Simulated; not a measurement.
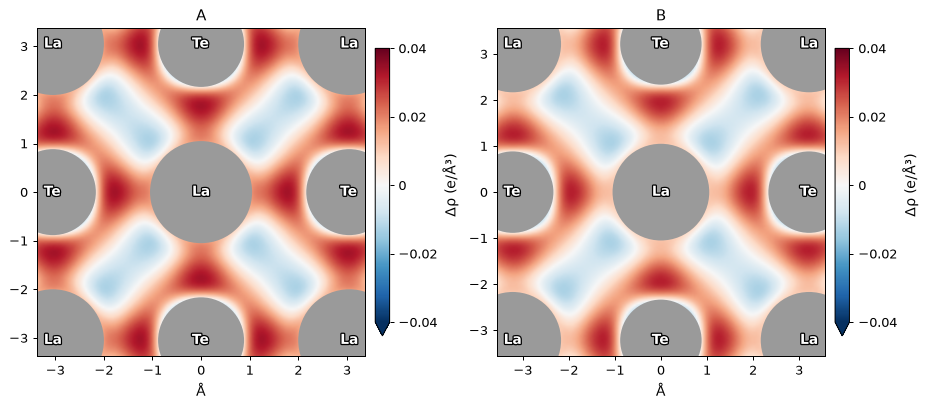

LaTe: deformation density on the (100) plane of the conventional cell at two volumes, with the same fractional coordinates and one colour scale. Grey discs cover the cores.

Space group Fm-3m.

The calculation used an electronic-structure code, DFT PBE, scalar-relativistic, plane waves, PAW.

**Which panel is the larger cell, by how much, and what changes?**

B is the larger cell: A has 85 % of the volume of B.
From B to A, La–Te goes from 3.22 to 3.05 Å, and Δρ at its midpoint from +0.02 to +0.03 e/Å³.
The pressure is 1 GPa in B and 16 GPa in A.
Bader charges in B: La +1.40 and Te −1.40 e; in A: La +1.30 and Te −1.30 e.
The rearranged charge is 0.16 e an atom in B and 0.16 e in A.

Run times: 16 s (base cell) and 17 s (scaled cell), on 1 thread of Arm Neoverse N1, with other jobs on the host.
